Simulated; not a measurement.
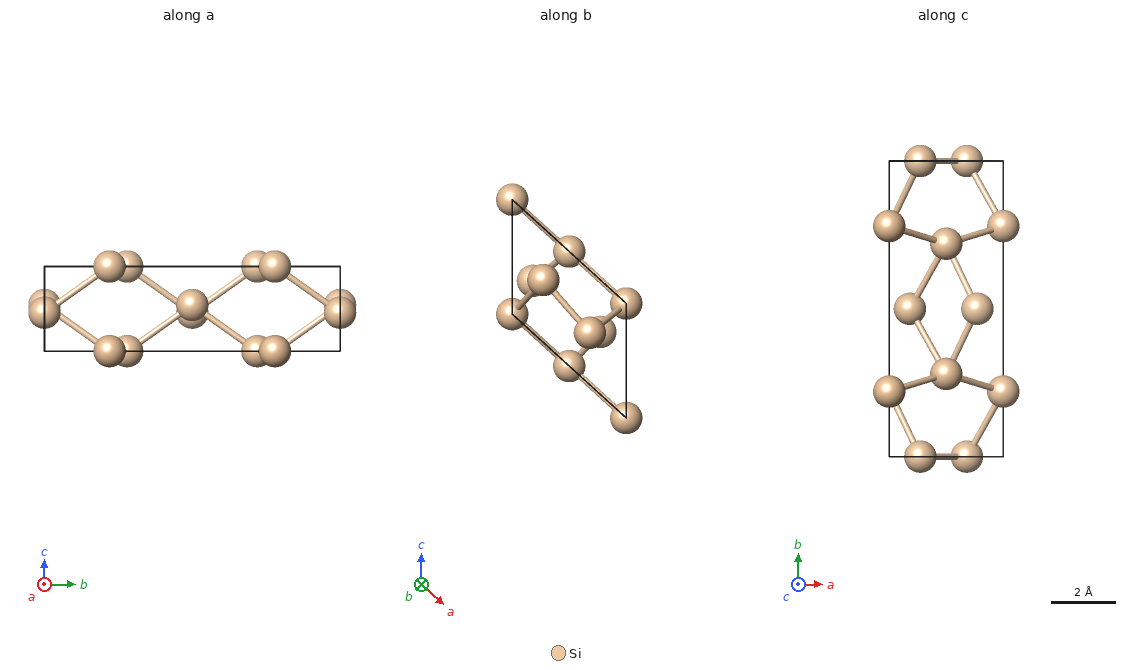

The figure gives a ball-and-stick picture of the atoms, viewed along the a axis, along the b axis and along the c axis. Thin lines show the conventional unit cell, with boundary atoms drawn in all their periodic places.

Edges and angles: a = 4.84 Å, b = 9.29 Å, c = 3.60 Å, α = 90.00°, β = 132.32°, γ = 90.00°.

The composition is Si.

### Identify the Bravais lattice.

Base-centred monoclinic.

### Space group?

Cm (No. 8), with Si on 2a, Si on 2a and Si on 4b.

Starting structure: a structure listed in the Materials Project. The cell was then strained or its atoms displaced on purpose. It was the input of a calculation with the program.

At this level of theory the cell isn't at rest (force components up to 2.3 eV/Å), so its distances can differ from those at equilibrium, the more so the softer the solid.

The PBEsol single point behind this (4 atoms in its input) took 26 s on one thread (processor not recorded). The program was a development build.
